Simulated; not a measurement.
# Calculations on CaC$_{2}$

### Relaxation

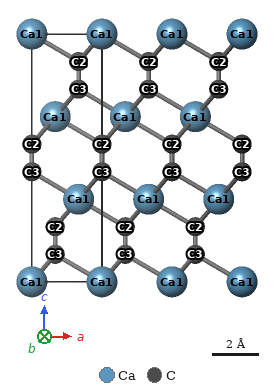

Starting structure of a crystal of CaC$_{2}$ (set up in R-3m). The picture is a ball-and-stick view of the conventional cell (3 times the calculation's cell), repeated 3 × 1 × 1 with one cell outlined, seen along the b axis. Lengths and directions refer to the drawn axes.

Case: relaxed at 25 GPa.

The calculation used DFT PBEsol, scalar-relativistic, plane waves, PAW.

Input file:
```yaml
crystal:
  lattice:
    - [1.7713618764, 1.0226962562, 3.6166558026]
    - [-1.7713618764, 1.0226962562, 3.6166558026]
    - [0.0, -2.0453925124, 3.6166558026]
  atoms:
    - { symbol: Ca, position: [0.0, 0.0, 0.0] }
    - { symbol: C, position: [0.5557570978, 0.5557570978, 0.5557570978] }
    - { symbol: C, position: [0.4442429022, 0.4442429022, 0.4442429022] }
basis:
  ecutwfc: 420
kpoints:
  mp_grid: { grid: [9, 9, 9] }
hamiltonian:
  xc: pbesol
scf:
  occupations: { method: gaussian, width: 0.02 }
output:
  forces: true
  stress: true
  eigenvalues: true
relax:
  adjacent_minimum: "off"
  f_tol: 0.008
  max_steps: 50
  cell: { stress_tol: 0.08, p_target: 25.0 }
```

### What does the optimiser find from here?

The largest moves relative to the cell, 0.022 Å, are those of C2 and C3. C2 goes along +c. Ca stays in place. The volume changes by −2.3 %, with a = b 3.543 → 3.530 Å (−0.4 %), c 10.850 → 10.677 Å (−1.6 %). Some distances before and after: Ca1–C2 2.373 → 2.346 Å, C2–C3 1.210 → 1.234 Å. The space group stays R-3m (No. 166). After 4 accepted moves (5 points after the start) the energy has risen by 33.0 meV per atom. With the target pressure of 25 GPa, the enthalpy E + pV changes by −14.0 meV per atom. Largest force component: 2.5 eV/Å at the start, 0.0031 eV/Å at the end. The pressure goes from 24.98 to 24.94 GPa. At 1 point the geometry stayed and the basis and grid were re-selected for the new cell (energy shift of 0.4 meV per atom at most each time). The run took roughly 6 core-seconds on a shared host.

Step by step:

```json
{"step": "0", "E − E(0), meV/atom": "0.00", "largest force component, eV/Å": "2.4991", "pressure, GPa": "24.98", "volume, Å³/atom": "13.104", "note": ""}
{"step": "1", "E − E(0), meV/atom": "64.98", "largest force component, eV/Å": "0.0841", "pressure, GPa": "27.65", "volume, Å³/atom": "12.605", "note": ""}
{"step": "2", "E − E(0), meV/atom": "30.43", "largest force component, eV/Å": "0.0279", "pressure, GPa": "24.92", "volume, Å³/atom": "12.816", "note": ""}
{"step": "3", "E − E(0), meV/atom": "31.46", "largest force component, eV/Å": "0.0106", "pressure, GPa": "24.95", "volume, Å³/atom": "12.809", "note": ""}
{"step": "4", "E − E(0), meV/atom": "32.53", "largest force component, eV/Å": "0.0012", "pressure, GPa": "25.00", "volume, Å³/atom": "12.802", "note": ""}
{"step": "5", "E − E(0), meV/atom": "32.98", "largest force component, eV/Å": "0.0031", "pressure, GPa": "24.94", "volume, Å³/atom": "12.802", "note": "same geometry, new basis"}
```

After the run, drawn alike:

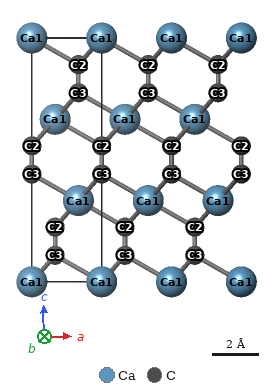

### Relaxation

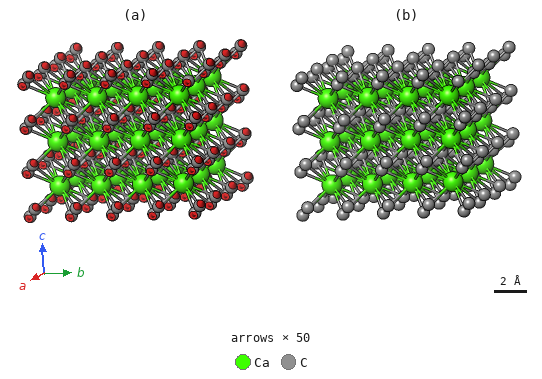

The structure of crystalline CaC$_{2}$ (set up in R-3m) before (left) and after (right) a relaxation, at one scale. The red arrows give the displacements (the part carried along by the change of the cell is left out), magnified 50 times.

The picture is a ball-and-stick view of the cell of the calculation, repeated 2 × 3 × 2 with one cell outlined, seen slightly off an axis.

Case: relaxed at 90 GPa.

Theory: DFT PBEsol, scalar-relativistic, plane waves, PAW.

The input:
```yaml
crystal:
  lattice:
    - [1.9748504213, 1.1401804223, 1.9560409038]
    - [-1.9748504213, 1.1401804223, 1.9560409038]
    - [0.0, -2.2803608446, 1.9560409038]
  atoms:
    - { symbol: Ca, position: [0.0, 0.0, 0.0] }
    - { symbol: C, position: [0.6036358486, 0.6036358486, 0.6036358486] }
    - { symbol: C, position: [0.3963641514, 0.3963641514, 0.3963641514] }
basis:
  ecutwfc: 420
kpoints:
  mp_grid: { grid: [15, 15, 15] }
hamiltonian:
  xc: pbesol
scf:
  occupations: { method: gaussian, width: 0.1 }
output:
  forces: true
  stress: true
  eigenvalues: true
relax:
  adjacent_minimum: "off"
  f_tol: 0.008
  max_steps: 50
  cell: { stress_tol: 0.08, p_target: 90.0 }
```

> Summarise the run.

The energy rises by 225 meV per atom in 5 accepted moves (7 points after the start). With the target pressure of 90 GPa, the enthalpy E + pV changes by −38.3 meV per atom. The largest force component goes from 2.2 to 0.00066 eV/Å. The pressure goes from 77.12 to 89.99 GPa. At 2 points the geometry stayed and the basis and grid were re-selected for the new cell (energy shift of 0.9 meV per atom at most each time). The largest moves relative to the cell, 0.016 Å, are those of C2 and C3. C3 goes along [−1 −1 −1]. Ca stays in place. Cell: a = b = c 3.004 → 2.955 Å (−1.6 %), α 82.2° → 81.4°, β 82.2° → 81.4°, γ 82.2° → 81.4°. Volume −5.3 %. Some distances before and after: Ca1–C2 2.310 → 2.253 Å, Ca1–Ca1 3.004 → 2.955 Å, Ca1–C2 (another image) 2.778 → 2.736 Å, Ca1–C2 (another image) 2.326 → 2.297 Å. The space group stays R-3m (No. 166).

### A change

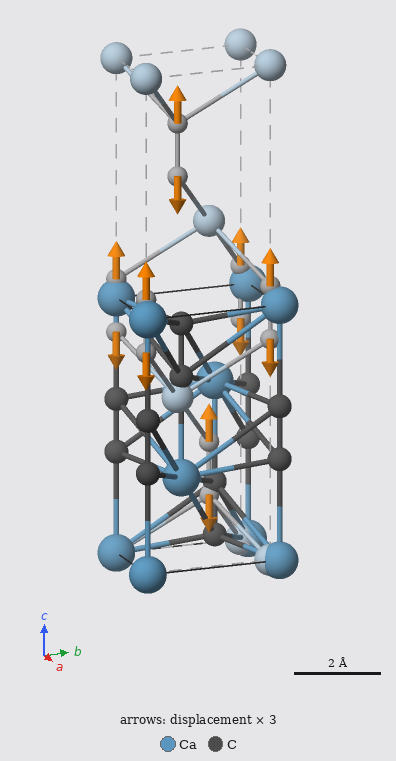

A crystal of CaC₂ (set up in R-3m), drawn pale, and a changed version of it, drawn solid. The orange arrows show how the atoms are displaced (without the part that the change of the cell carries along), magnified 3 times. A ball-and-stick model of the conventional cell (3 times the calculation's cell), seen slightly off an axis. Lengths and directions refer to the drawn axes.

These are results of DFT PBEsol, scalar-relativistic, plane waves, PAW, not measurements. Settings: plane-wave cutoff 420 eV; k-point mesh 9 × 9 × 9; occupations gaussian; smearing width 0.02 eV; no spin polarisation.

Question: Describe the change and its computed effect.

Answer: The crystal is put under a hydrostatic pressure of 50 GPa. Cell and atoms are relaxed at that pressure. The volume changes by −42.0 %, with a = b 3.824 → 4.056 Å (+6.1 %), c 11.685 → 6.027 Å (−48.4 %). The largest moves relative to the cell, 0.30 Å, are those of C atoms. Ca stays in place. Near-neighbour distances before and after: C–Ca 5.216 → 2.389 Å, C–Ca 3.391 → 2.853 Å, C–Ca 2.573 → 2.373 Å. New contacts form: C–Ca (5.22 → 2.39 Å). The space group stays R-3m (No. 166). It costs 600 meV per atom. The pressure goes from 0.0 to 50.0 GPa.

Hardware used for the timed runs behind this: 1 to 2 threads of Arm Neoverse V2 (where recorded). Some machines were shared, and the program was a development build.
